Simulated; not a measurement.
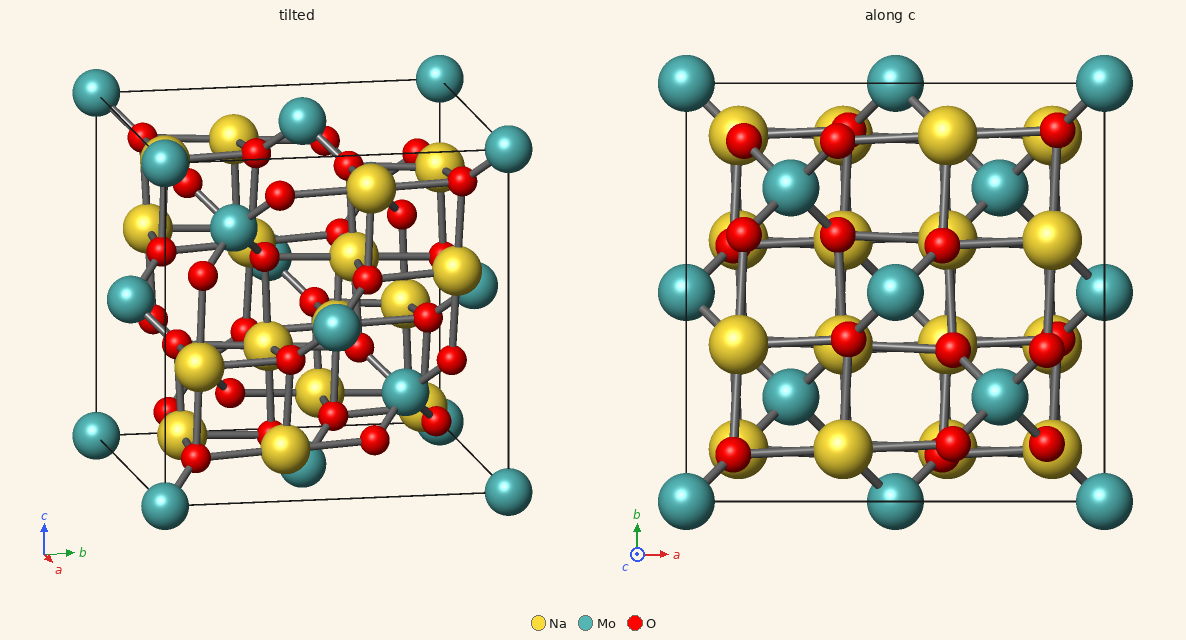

Crystal structure, ball-and-stick style, seen slightly off an axis and along the c axis. The wireframe shows the conventional unit cell.

Its composition is Na2MoO4. The structure has Fd-3m (No. 227) symmetry and a face-centred cubic lattice. It belongs to the family called spinel. The cell has 56 atoms, namely 16 Na, 8 Mo, 32 O. About every Na there are six O in a distorted octahedral arrangement. About every Mo there are four O in a tetrahedral arrangement. O is linked to three Na and one Mo. With all bonds counted the structure is a three-dimensional framework. Leaving out the bonds to Na, what remains is separate MoO4 groups.

Starting structure: a measured structure from the Crystallography Open Database. Earlier steps of the study may have refined or changed the cell and positions. The program was used for an electronic-structure calculation on it.

The run behind this (14 atoms in its input) needed 7.9 s of wall time on one thread of Intel Xeon Platinum 8375C (Ice Lake). The host was shared, and the program was a development build.
